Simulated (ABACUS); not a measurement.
TaC: band-structure run (part 1 of 2)

- system: TaC (Fm-3m, 2 atoms in the cell)
- method: Kohn-Sham DFT of a periodic cell, PBEsol, GBRV ultrasoft 1.5 PBEsol, no spin polarisation (ABACUS 3.10.1)

The structure derives from an entry of the Crystallography Open Database.

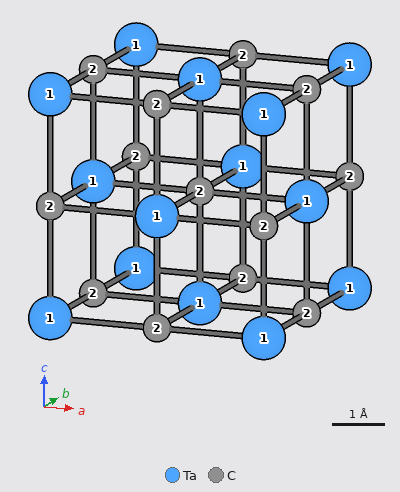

Figure 1. The structure (ball-and-stick view of the cell 4 times as large as that of the calculation, set on its symmetry axes, seen at an oblique angle; atoms are numbered from 1 in the order of the input). Near neighbours in the crystal (not all of them lie inside the picture): Ta has 6 C at 2.22 Å; C has 6 Ta at 2.22 Å.

Input
```
INPUT_PARAMETERS
suffix              TaC
calculation         scf
basis_type          pw
pseudo_dir          ./
symmetry            1
dft_functional      pbesol
ecutwfc             40
pseudo_rcut         10
nspin               1
nbands              19
ks_solver           dav
smearing_method     fd
smearing_sigma      0.00367493
scf_thr             1e-08
scf_nmax            100
mixing_type         broyden
mixing_beta         0.7
cal_force           1
cal_stress          1
ecutrho             320
out_chg             1
kpar                4
```

File STRU
```
ATOMIC_SPECIES
Ta 180.9479 ta_pbesol_v1.uspp.F.UPF
C 12.0110 c_pbesol_v1.2.uspp.F.UPF

LATTICE_CONSTANT
1.8897261246

LATTICE_VECTORS
0.0000000000 2.2230000000 2.2230000000
2.2230000000 0.0000000000 2.2230000000
2.2230000000 2.2230000000 0.0000000000

ATOMIC_POSITIONS
Cartesian

Ta
0.0
1
0.0000000000 0.0000000000 0.0000000000 1 1 1

C
0.0
1
2.2230000000 2.2230000000 2.2230000000 1 1 1
```

File KPT
```
K_POINTS
0
Gamma
8 8 8 0 0 0
```

Run on 4 threads of Intel Xeon @ 2.90GHz (Ice Lake), 16 GiB of memory available, shared host.

Launched with:
```bash
OMP_NUM_THREADS=1 mpirun -np 4 abacus > log
```

The program's output
```
ABACUS v3.10.1

               Atomic-orbital Based Ab-initio Computation at UStc

 ------------------------------------------------------------------------------------

 READING GENERAL INFORMATION
                           global_out_dir = OUT.TaC/
                           global_in_card = INPUT
                               pseudo_dir = ./
                              orbital_dir =
                                    DSIZE = 4
                                    GSIZE = 1

 READING UNITCELL INFORMATION
                                    ntype = 2
                  lattice constant (Bohr) = 1.88973
              lattice constant (Angstrom) = 1

 READING ATOM TYPE 1
                               atom label = Ta
                      L=0, number of zeta = 1
                      L=1, number of zeta = 1
                      L=2, number of zeta = 1
             number of atom for this type = 1

 READING ATOM TYPE 2
                               atom label = C
                      L=0, number of zeta = 1
                      L=1, number of zeta = 1
                      L=2, number of zeta = 1
             number of atom for this type = 1

                        TOTAL ATOM NUMBER = 2
CARTESIAN COORDINATES ( UNIT =       1.889726124600 Bohr ).
    atom                   x                   y                   z     mag                  vx                  vy                  vz
tauc_Ta1            0.0000000000        0.0000000000        0.0000000000  0.0000        0.0000000000        0.0000000000        0.0000000000
tauc_C1            2.2230000000        2.2230000000        2.2230000000  0.0000        0.0000000000        0.0000000000        0.0000000000

                          Volume (Bohr^3) = 148.267
                             Volume (A^3) = 21.9709

 Lattice vectors: (Cartesian coordinate: in unit of a_0)
                   +0              +2.223              +2.223
               +2.223                  +0              +2.223
               +2.223              +2.223                  +0
 Reciprocal vectors: (Cartesian coordinate: in unit of 2 pi/a_0)
            -0.224921           +0.224921           +0.224921
            +0.224921           -0.224921           +0.224921
            +0.224921           +0.224921           -0.224921
 The esolver type has been set to : ksdft_pw

                PAO radial cut off (Bohr) = 10

 Read in pseudopotential file is ta_pbesol_v1.uspp.F.UPF
                     pseudopotential type = US
          exchange-correlation functional = PBEsol
                 nonlocal core correction = 1
                        valence electrons = 13
                                     lmax = 3
                           number of zeta = 5
                     number of projectors = 7
                           L of projector = 0
                           L of projector = 0
                           L of projector = 1
                           L of projector = 1
                           L of projector = 2
                           L of projector = 2
                           L of projector = 3
 XC functional updated to : pbesol
          exchange-correlation functional = PBESOL
                PAO radial cut off (Bohr) = 10

 Read in pseudopotential file is c_pbesol_v1.2.uspp.F.UPF
                     pseudopotential type = US
          exchange-correlation functional = PBEsol
                 nonlocal core correction = 1
                        valence electrons = 4
                                     lmax = 1
                           number of zeta = 2
                     number of projectors = 4
                           L of projector = 0
                           L of projector = 0
                           L of projector = 1
                           L of projector = 1
 XC functional updated to : pbesol
          exchange-correlation functional = PBESOL
     initial pseudo atomic orbital number = 17

 SETUP THE ELECTRONS NUMBER
            electron number of element Ta = 13
      total electron number of element Ta = 13
             electron number of element C = 4
       total electron number of element C = 4
            AUTOSET number of electrons:  = 17
                           occupied bands = 9
                                   NBANDS = 19
                                   NLOCAL = 18

%%%%%%%%%%%%%%%%%%%%%%%%%%%%%%%%%%%%%%%%%%%%%%%%%%%%%%%%%%%%%%%%%%%%%%%%%%%%%%%%%%%%%%%%%%%%%%%%%%%%%%%%%%
 Warning: the number of valence electrons in pseudopotential > 5 for Ta: [Xe] 4f14 5d3 6s2
 Pseudopotentials with additional electrons can yield (more) accurate outcomes, but may be less efficient.
 If you're confident that your chosen pseudopotential is appropriate, you can safely ignore this warning.
%%%%%%%%%%%%%%%%%%%%%%%%%%%%%%%%%%%%%%%%%%%%%%%%%%%%%%%%%%%%%%%%%%%%%%%%%%%%%%%%%%%%%%%%%%%%%%%%%%%%%%%%%%

 SETUP THE PLANE WAVE BASIS
 energy cutoff for charge/potential (unit:Ry) = 160
            fft grid for charge/potential = [ 24, 24, 24 ]
                        fft grid division = [ 1, 1, 1 ]
        big fft grid for charge/potential = [ 36, 36, 36 ]
                                     nbxx = 46656
                                     nrxx = 13824

 SETUP PLANE WAVES FOR CHARGE/POTENTIAL
                    number of plane waves = 5029
                         number of sticks = 379

 PARALLEL PW FOR CHARGE/POTENTIAL
     PROC   COLUMNS(POT)             PW
        1            379           5029
 --------------- sum -------------------
        1            379           5029
                            number of |g| = 97
                                  max |g| = 14.3169
                                  min |g| = 0

 energy cutoff for dense charge/potential (unit:Ry) = 320
      fft grid for dense charge/potential = [ 36, 36, 36 ]
                                     nrxx = 46656

 SETUP PLANE WAVES FOR dense CHARGE/POTENTIAL
                    number of plane waves = 14331
                         number of sticks = 769

 PARALLEL PW FOR dense CHARGE/POTENTIAL
     PROC   COLUMNS(POT)             PW
        1            769          14331
 --------------- sum -------------------
        1            769          14331
                            number of |g| = 193
                                  max |g| = 28.8867
                                  min |g| = 0

----------- Double Check Mixing Parameters Begin ------------
mixing_type: broyden
mixing_beta: 0.7
mixing_gg0: 1
mixing_gg0_min: 0.1
mixing_ndim: 8
----------- Double Check Mixing Parameters End ------------

 LATTICE VECTORS: (CARTESIAN COORDINATE: IN UNIT OF A0)
                   +0              +2.223              +2.223
               +2.223                  +0              +2.223
               +2.223              +2.223                  +0
                       right hand lattice = 1
                                   NORM_A = 3.1438
                                   NORM_B = 3.1438
                                   NORM_C = 3.1438
                           ALPHA (DEGREE) = 60
                           BETA  (DEGREE) = 60
                           GAMMA (DEGREE) = 60

 The lattice vectors have been changed (STRU_SIMPLE.cif)

(for optimal symmetric configuration:)
                             BRAVAIS TYPE = 3
                     BRAVAIS LATTICE NAME = 03. Cubic F (face-centered)
                                    ibrav = 3
                                    IBRAV = 3
                                  BRAVAIS = FACE CENTERED CUBIC
                       LATTICE CONSTANT A = 4.446
Original cell was already a primitive cell.
                        ROTATION MATRICES = 48
              PURE POINT GROUP OPERATIONS = 48
                   SPACE GROUP OPERATIONS = 48
                              POINT GROUP = O_h
               POINT GROUP IN SPACE GROUP = O_h

 SETUP K-POINTS
                                    nspin = 1
                   Input type of k points = Monkhorst-Pack(Gamma)
                                   nkstot = 512
                       right hand lattice = 1
(for reciprocal lattice: )
                             BRAVAIS TYPE = 2
                     BRAVAIS LATTICE NAME = 02. Cubic I (body-centered)
                                    ibrav = 2
                       right hand lattice = 1
(for k-lattice: )
                             BRAVAIS TYPE = 2
                     BRAVAIS LATTICE NAME = 02. Cubic I (body-centered)
                                    ibrav = 2
                       right hand lattice = 1
                        ROTATION MATRICES = 48
                               nkstot_ibz = 29
K-POINTS REDUCTION ACCORDING TO SYMMETRY
     IBZ    DIRECT_X    DIRECT_Y    DIRECT_Z  WEIGHT  ibz2bz
       1  0.00000000  0.00000000  0.00000000  0.0020       0
       2  0.12500000  0.12500000  0.12500000  0.0156       1
       3  0.25000000  0.25000000  0.25000000  0.0156       2
       4  0.37500000  0.37500000  0.37500000  0.0156       3
       5  0.50000000  0.50000000  0.50000000  0.0078       4
       6  0.12500000  0.12500000  0.00000000  0.0117       9
       7  0.25000000  0.25000000  0.12500000  0.0469      10
       8  0.37500000  0.37500000  0.25000000  0.0469      11
       9  0.50000000  0.50000000  0.37500000  0.0469      12
      10  0.50000000  0.37500000  0.37500000  0.0469      13
      11  0.37500000  0.25000000  0.25000000  0.0469      14
      12  0.12500000  0.12500000  0.25000000  0.0234      15
      13  0.25000000  0.25000000  0.00000000  0.0117      18
      14  0.37500000  0.37500000  0.12500000  0.0469      19
      15  0.50000000  0.50000000  0.25000000  0.0469      20
      16 -0.37500000  0.37500000  0.37500000  0.0469      21
      17  0.50000000  0.25000000  0.25000000  0.0234      22
      18  0.37500000  0.37500000  0.00000000  0.0117      27
      19  0.50000000  0.50000000  0.12500000  0.0469      28
      20 -0.25000000  0.37500000  0.37500000  0.0234      29
      21  0.50000000  0.50000000  0.00000000  0.0059      36
      22  0.37500000  0.25000000  0.12500000  0.0469      83
      23  0.50000000  0.37500000  0.25000000  0.0938      84
      24  0.50000000  0.37500000 -0.37500000  0.0469      85
      25  0.50000000  0.37500000  0.12500000  0.0469      92
      26  0.50000000  0.37500000 -0.25000000  0.0938      93
      27 -0.37500000  0.37500000  0.25000000  0.0469      94
      28 -0.12500000  0.50000000  0.37500000  0.0234     101
      29  0.50000000  0.25000000 -0.25000000  0.0117     166

                               nkstot now = 29
[... K-POINTS DIRECT COORDINATES: 29 rows ...]

           k-point number in this process = 8
       minimum distributed K point number = 7
[... stars of the k points ...]

[... K-POINTS CARTESIAN COORDINATES: 8 rows ...]

[... K-POINTS DIRECT COORDINATES: 8 rows ...]

 SETUP PLANE WAVES FOR WAVE FUNCTIONS
     energy cutoff for wavefunc (unit:Ry) = 40
              fft grid for wave functions = [ 24, 24, 24 ]
                    number of plane waves = 869
                         number of sticks = 121

 PARALLEL PW FOR WAVE FUNCTIONS
     PROC   COLUMNS(POT)             PW
        1            121            869
 --------------- sum -------------------
        1            121            869

 SETUP NONLOCAL PSEUDOPOTENTIALS IN PLANE WAVE BASIS
 Ta non-local projectors:
 projector 1 L=0
 projector 2 L=0
 projector 3 L=1
 projector 4 L=1
 projector 5 L=2
 projector 6 L=2
 projector 7 L=3
 C non-local projectors:
 projector 1 L=0
 projector 2 L=0
 projector 3 L=1
 projector 4 L=1
      TOTAL NUMBER OF NONLOCAL PROJECTORS = 33

 Init Non-Local PseudoPotential table :
 Init Non-Local-Pseudopotential done.

                                     npwx = 631

 Make real space PAO into reciprocal space.
       max mesh points in Pseudopotential = 743
     dq(describe PAO in reciprocal space) = 0.01
                                    max q = 763

 number of pseudo atomic orbitals for Ta is 5
WARNING: norm of atomic wavefunction # 3 of atomic type Ta is 0.999932, renormalized
WARNING: norm of atomic wavefunction # 4 of atomic type Ta is 0.999848, renormalized
WARNING: norm of atomic wavefunction # 5 of atomic type Ta is 0.987495, renormalized

 number of pseudo atomic orbitals for C is 2
WARNING: norm of atomic wavefunction # 2 of atomic type C is 0.99999, renormalized

 -------------------------------------------
 SELF-CONSISTENT
 -------------------------------------------
                                 init_chg = atomic

 PW ALGORITHM --------------- ION=   1  ELEC=   1--------------------------------

 Density error is 0.528096594471
                          Error Threshold = 0.01
----------------------------------------------------------
     Energy           Rydberg                 eV
----------------------------------------------------------
 E_KohnSham     -153.0949868638      -2082.9641565833
 E_Harris       -154.8529842066      -2106.8829375133
 E_Fermi        1.4767194389         20.0917987167
```

Run time: the PBEsol band structure behind this (2 atoms in its input) took 16 s on 4 MPI ranks of Intel Xeon Platinum 8375C (Ice Lake). The machine was shared with other jobs, which can slow a run.
